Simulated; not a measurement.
# Run report: Ru, geometry relaxation (part 2 of 2)

Continued. System: Ru (slab, 4 atoms in the cell). Method: DFT LDA, scalar-relativistic, plane waves, PAW, PAW set soft_1, no spin polarisation; cutoff 420 eV, 12×12×1 k-mesh, Gaussian smearing of 0.1 eV. The structure derives from an entry of the Crystallography Open Database. The input holds or restrains some coordinates.

Geometry of the input (Å; fractional positions):
```
2.6741  0.0000  0.0000
-1.3370  2.3158  0.0000
0.0000  0.0000  20.3401
Ru 0.6667  0.3333  0.3441
Ru 0.3333  0.6667  0.4480
Ru 0.6667  0.3333  0.5520
Ru 0.3333  0.6667  0.6559
```

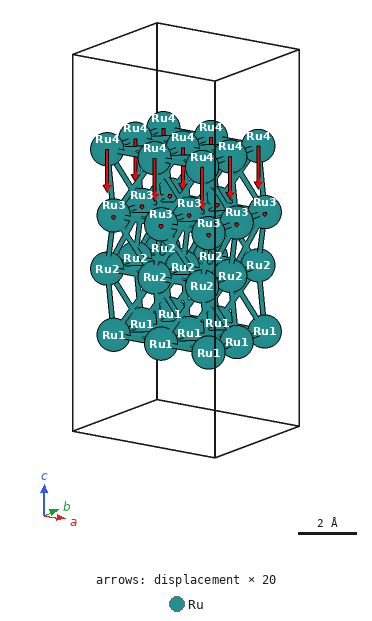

Fig. 1: The starting structure with the displacements as red arrows, magnified 20 times (ball-and-stick view of the 3 × 3 repeat of the cell, with the vacuum cut short, seen slightly off an axis). The energy falls by 6.6 meV per atom in 3 geometry steps. The largest force component left free by the constraints goes from 0.72 to 0.02 eV/Å. Ru4 moves most: 0.078 Å. The cell stays as it was. Among the contacts that change: Ru3–Ru4 2.617 → 2.562 Å, Ru2–Ru3 2.617 → 2.610 Å. (Atoms are counted from 1 in the order of the input.)

```
WARN: The output density's exchange-correlation potential varies sharply where the density is thin. Do not read a vacuum level from v_tot or v_xc, or from such a field of the output density. On a cell that repeats whose density bears no net charge and no dipole along the vacuum's axis use v_es (v_loc + v_h of the components); under efield.dipole_correction with no amplitude use v_es + v_field, which holds any external_charges[].barrier, or the levels of the report's work_function block, which leave it out; under a non-zero efield.amplitude the vacuum is tilted and has no level; on a cell that repeats and bears such a dipole with no correction it is tilted too, and efield.dipole_correction with no amplitude gives each side of its ramp a level where efield: is served; in a cell that repeats whose density bears a net charge (total_charge, or a fill off its count) it is curved and has none; of a slab under crystal.periodic whose density bears no net charge use v_es, which has a level on each side, short of where the two are joined; of another it falls or rises all the way out and has none; of a slab beside external_charges read slab_vacuum_level instead, which it has where they leave it neutral. The grid or the basis barely resolves most such structure, and the values can differ between equally converged runs; as a rule a tighter scf.convergence.dr2_threshold does not remove it. Where the density itself ripples (under the LDA too) a higher basis.ecutwfc lessens it. The files hold the spikes' plane waves up to the density's cutoff. Files: v_tot_of_output_density and the like, and their columns of v_z.tsv (output.write_potential); v_xc_of_output_density and the like, and their columns of v_comp_z.tsv (output.write_potential_components). Measured: with its Gaussian average of σ = 0.25 Å subtracted twice, the exchange-correlation potential is over 0.1 eV at 28 of the grid points where the equally averaged density (valence and model cores) is under 1e-3 e/Å³, and 0.222 eV at the most among them, at an averaged density of 4.4e-5 e/Å³. The input density's (outcome.potential() and, of a run that writes arrays, v_tot and v_xc) is over 0.1 eV, so measured, at 27 points of its own thin density, 0.221 eV at the most. See output.write_potential in the manual, Limitations
SCF converged after 4 iterations
Free energy (F): -23030.826980 eV
Harris-Foulkes:  -23030.826980 eV  (|F-HF|=8.35e-8)
Internal energy: -23030.805153 eV  (E = F + TS)
E sigma→0 (E₀):  -23030.816066 eV
Entropy (-TS):   -0.021828 eV (-5.457 meV/atom)
Fermi energy:    6.902368 eV
Dipole field:    D = 0.001256 V/Å  (p = 0.000874 e·Å, saw-weighted, corrected)
Work function:   Φ+ = 5.4302 eV   Φ− = 5.4558 eV
Levels:          The Fermi level and band energies are counted from a zero that moves with the ramp; work functions are not
--- Per-component energies (eV) ---
  E_band       = -1269.088317
  E_kinetic    = 1839.963424
  E_local      = -77300.968868  (includes V_loc(G=0)·N_el)
  E_nonlocal   = 1675.576085
  E_hartree    = 37264.813378
  E_xc         = -674.786917
  E_vxc        = -856.269112  (∫ρ·V_xc dr)
  E_paw        = -13528.190096  (= ΣΔE_a)
  E_vpaw       = -1157.064900  (= ΣTr[D̂ρ^β])
  E_aug_tail   = 0.002195  (compensation charges beyond the density's cutoff)
  E_efield     = 0.000001  (sawtooth field / dipole correction)
  E_vefield    = 0.001741  (∫n·V_field dr)
  E_ewald      = 27690.498907
  E_core_change = 2.286738  (= ΣΔE_core)
  E_smearing   = -0.021828  (= −TS)
  E_closure    = 0.000000  (closes the sum)
  Σ components = -23030.826980   (vs F -23030.826980, Δ=0.00e0)
--- Forces (eV/Å), atoms counted from 1 ---
  atom   1  Ru    -0.00000000     0.00000000     0.67586307
  atom   2  Ru    -0.00000000     0.00000000    -0.68527719
  atom   3  Ru     0.00000000    -0.00000000    -0.01131020
  atom   4  Ru     0.00000000    -0.00000000     0.02048206
  max |Σ_I F_I| component: 2.42e-4 eV/Å
--- Band table (eV; the first three rows and the last of 19) ---
  k-point 0: bands = ["-66.2943", "-66.1562", "-65.7537", "-65.6921", "-36.7693", "-36.2507", "-35.8522", "-35.8522", "-35.7354", "-35.7354", "-35.6739", "-35.5145", "-35.3208", "-35.3208", "-35.2543", "-35.2543", "-0.8909", "0.2815", "0.7180", "1.0735", "3.8328", "3.8328", "4.0278", "4.0278", "4.1632", "4.2726", "4.6764", "4.6764", "4.8354", "4.8354", "5.0757", "5.9954", "5.9954", "6.9695", "7.0964", "7.0964", "7.9714", "7.9714", "8.1035"]
  k-point 1: bands = ["-66.2838", "-66.1490", "-65.7461", "-65.6843", "-36.7491", "-36.2553", "-35.9000", "-35.8690", "-35.8212", "-35.7472", "-35.6394", "-35.5263", "-35.3715", "-35.3333", "-35.3076", "-35.2671", "-0.6341", "0.5186", "0.9393", "1.3248", "3.5550", "3.7620", "3.9741", "4.0243", "4.1901", "4.2001", "4.5918", "4.7515", "4.8402", "5.0083", "5.1402", "5.8336", "5.9449", "6.4920", "6.7984", "7.0345", "7.3589", "7.9659", "8.2478"]
  k-point 2: bands = ["-66.2547", "-66.1293", "-65.7256", "-65.6630", "-36.6939", "-36.2943", "-36.0253", "-35.9665", "-35.9143", "-35.7798", "-35.6190", "-35.5740", "-35.4970", "-35.4383", "-35.3673", "-35.3020", "0.0383", "1.0807", "1.4204", "1.9410", "3.0152", "3.2780", "3.4822", "4.0067", "4.2136", "4.5117", "4.5469", "4.8871", "4.9777", "5.1952", "5.3875", "5.5132", "5.8720", "6.0980", "6.6073", "6.9370", "7.8640", "7.9415", "8.3998"]
  k-point 18: bands = ["-66.1028", "-66.0454", "-65.6264", "-65.5602", "-36.5755", "-36.5458", "-36.5087", "-36.2924", "-36.2083", "-36.1518", "-35.8756", "-35.8162", "-35.7644", "-35.7405", "-35.6231", "-35.5739", "1.2518", "2.0371", "2.1218", "2.3492", "2.7336", "2.8248", "2.9029", "4.0718", "4.0929", "4.5889", "4.6712", "4.7678", "4.7805", "5.6594", "6.2468", "7.5681", "7.6165", "7.7079", "8.1096", "8.1611", "14.6417", "14.6486", "14.7162"]
--- Relaxed structure (4 steps of the walk, 4 accepted, 0 SCFs on fresh bases) ---
  F+E_penalty+E_count = -23030.82698035 eV   max|allowed force component| = 2.048e-2 eV/Å
  atoms:
    - { symbol: Ru, position: [0.6666666666666667, 0.33333333333333337, 0.3441470654] }
    - { symbol: Ru, position: [0.3333333333333333, 0.6666666666666666, 0.4480490218] }
    - { symbol: Ru, position: [0.6666666666666667, 0.33333333333333337, 0.5515251233973283] }
    - { symbol: Ru, position: [0.3333333333333333, 0.6666666666666666, 0.6520212227023294] }
```

**Trajectory as extended XYZ (Å, eV, eV/Å), 4 frames, from step=1 to step=4**
```
4
Lattice="2.6741 0.0000 0.0000 -1.3370 2.3158 0.0000 0.0000 0.0000 20.3401" Properties=species:S:1:pos:R:3:forces:R:3 step=1 energy=-23030.80062
Ru    1.3370    0.7719    7.0000    0.0000   0.0000   0.7246
Ru    0.0000    1.5439    9.1134    0.0000   0.0000  -0.5262
Ru    1.3370    0.7719   11.2268    0.0000   0.0000   0.5262
Ru    0.0000    1.5439   13.3401    0.0000   0.0000  -0.7246
4
Lattice="2.6741 0.0000 0.0000 -1.3370 2.3158 0.0000 0.0000 0.0000 20.3401" Properties=species:S:1:pos:R:3:forces:R:3 step=2 energy=-23030.81620
Ru    1.3370    0.7719    7.0000    0.0000   0.0000   0.6292
Ru    0.0000    1.5439    9.1134    0.0000   0.0000  -0.8962
Ru    1.3370    0.7719   11.2003    0.0000   0.0000  -0.2151
Ru    0.0000    1.5439   13.2107    0.0000   0.0000   0.4821
4
Lattice="2.6741 0.0000 0.0000 -1.3370 2.3158 0.0000 0.0000 0.0000 20.3401" Properties=species:S:1:pos:R:3:forces:R:3 step=3 energy=-23030.82697
Ru    1.3370    0.7719    7.0000    0.0000   0.0000   0.6761
Ru    0.0000    1.5439    9.1134    0.0000   0.0000  -0.6847
Ru    1.3370    0.7719   11.2181    0.0000   0.0000  -0.0133
Ru    0.0000    1.5439   13.2622    0.0000   0.0000   0.0200
4
Lattice="2.6741 0.0000 0.0000 -1.3370 2.3158 0.0000 0.0000 0.0000 20.3401" Properties=species:S:1:pos:R:3:forces:R:3 step=4 energy=-23030.82698
Ru    1.3370    0.7719    7.0000    0.0000   0.0000   0.6759
Ru    0.0000    1.5439    9.1134    0.0000   0.0000  -0.6853
Ru    1.3370    0.7719   11.2181    0.0000   0.0000  -0.0113
Ru    0.0000    1.5439   13.2622    0.0000   0.0000   0.0205
```

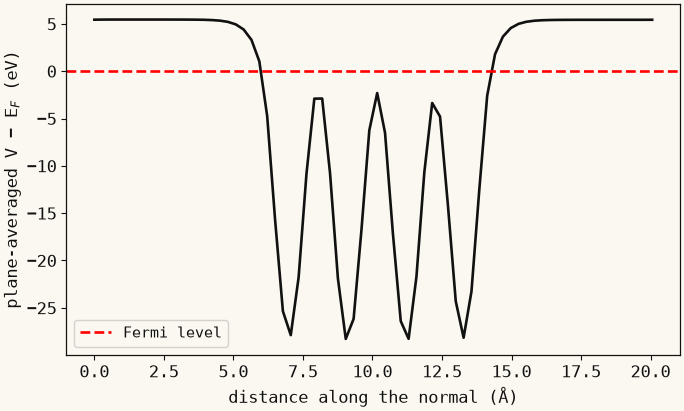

Fig. 2: Plane average of the electrostatic potential energy of an electron across the cell, from the Fermi level. The vacuum level lies 5.43 eV above the Fermi level on the upper side and 5.46 eV on the lower.

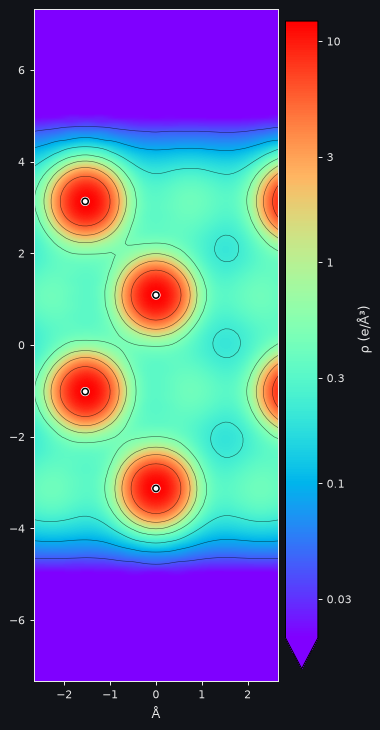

Fig. 3: Valence pseudo-density on the (110) plane of the calculation cell, a cut from vacuum to vacuum. Circles mark the nuclei in the plane (Ru). Atoms in the plane: Ru. Ru–Ru (2.56 Å): ρ at the midpoint is about 0.51 e/Å³. Ru–Ru (2.61 Å): ρ at the midpoint is about 0.46 e/Å³. The density dies away to nearly zero in the vacuum. The plotted fields are those of the smooth pseudo-waves, so they aren't physical inside the PAW spheres.

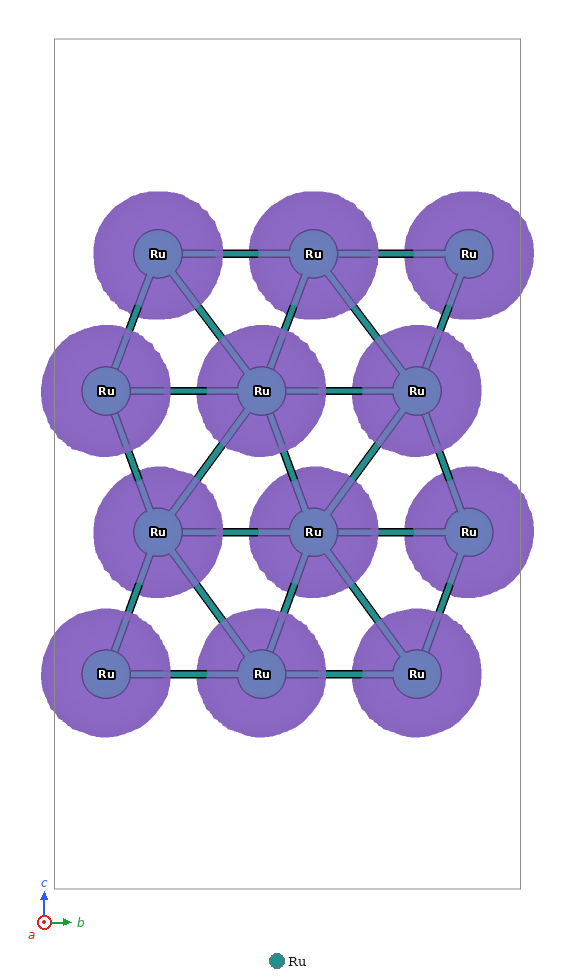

Fig. 4: Isosurface of the valence charge density (pseudo) at 0.8 e/Å³ (purple), seen along the a axis. Sticks mark near contacts. At this value the density breaks into separate islands; it holds about 75 % of the electrons treated as valence (semicore included). It is pinched off along the Ru–Ru (2.56 Å), Ru–Ru (2.61 Å) and Ru–Ru (2.67 Å) contacts. On the grid the lowest density along these lines, outside the cores, is 0.51 e/Å³ (Ru–Ru, 2.56 Å), 0.46 e/Å³ (Ru–Ru, 2.61 Å) and 0.41 e/Å³ (Ru–Ru, 2.67 Å).

Time and hardware: a run of the LDA relaxation behind this (4 atoms in its input) needed 19 s of wall time on one thread of Intel Xeon Platinum 8559C (Emerald Rapids), with a peak memory of 0.39 GiB. The command was `dft run input.yaml --threads 1 --pin off --max-ram 3072MiB --backend cpu --events-out ev --progress --plain --runs-dir out`. The host was shared with other jobs. The program was a development build.
